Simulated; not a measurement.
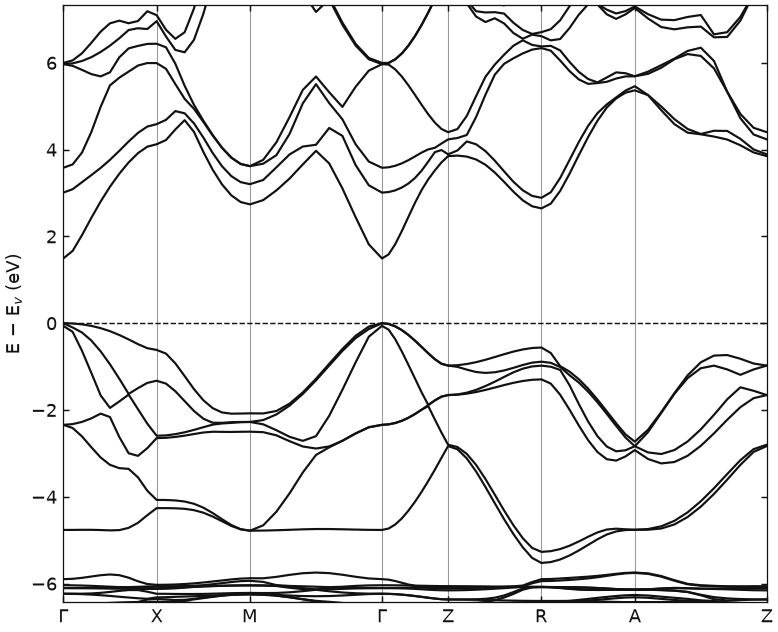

Band structure. Energies are counted from the top of the valence band. The path runs straight from each named point to the next.

Q: What lattice type does the k path imply?

A: A primitive tetragonal lattice: the path Γ–X–M–Γ–Z–R–A–Z runs through the special points of its Brillouin zone.

The material is Zn₂SeS, space group P-4m2, 4 atoms in the cell; a = 3.909 Å, c = 5.522 Å (tetragonal axes).

Computed with an electronic-structure code: PBEsol, all-electron LAPW, no spin polarisation, no spin-orbit coupling, 7×7×5 k mesh, Fermi-Dirac smearing of 0.05 eV.

Q: Metal, semiconductor or insulator, and what is the gap?

A: A semiconductor. The gap along this path is 1.49 eV and direct: both edges lie at Γ.

Q: How much do the top valence band and the lowest conduction band disperse along the path?

A: The top valence band spans 2.7 eV and the lowest conduction band 3.9 eV.

Q: What are the direct gaps at R, Γ and A?

A: The direct gaps are 3.21 eV at R, 1.49 eV at Γ and 8.10 eV at A.

Spin-orbit coupling is left out, which matters for Se. LDA, GGA and most meta-GGA functionals understate gaps. The cell comes from a database of computed structures, and whether it is the stable form of this composition wasn't checked.

Time and hardware: the PBEsol band structure behind this (4 atoms in its input) took 44 s (wall time) on 2 threads of Arm Neoverse V2, with a peak memory of 0.46 GiB. Command: `dft run input.yaml --threads 2 --pin off --max-ram 8192MiB --backend cpu --events-out ev --progress --plain --runs-dir out`. The host was shared, and the program was a development build.
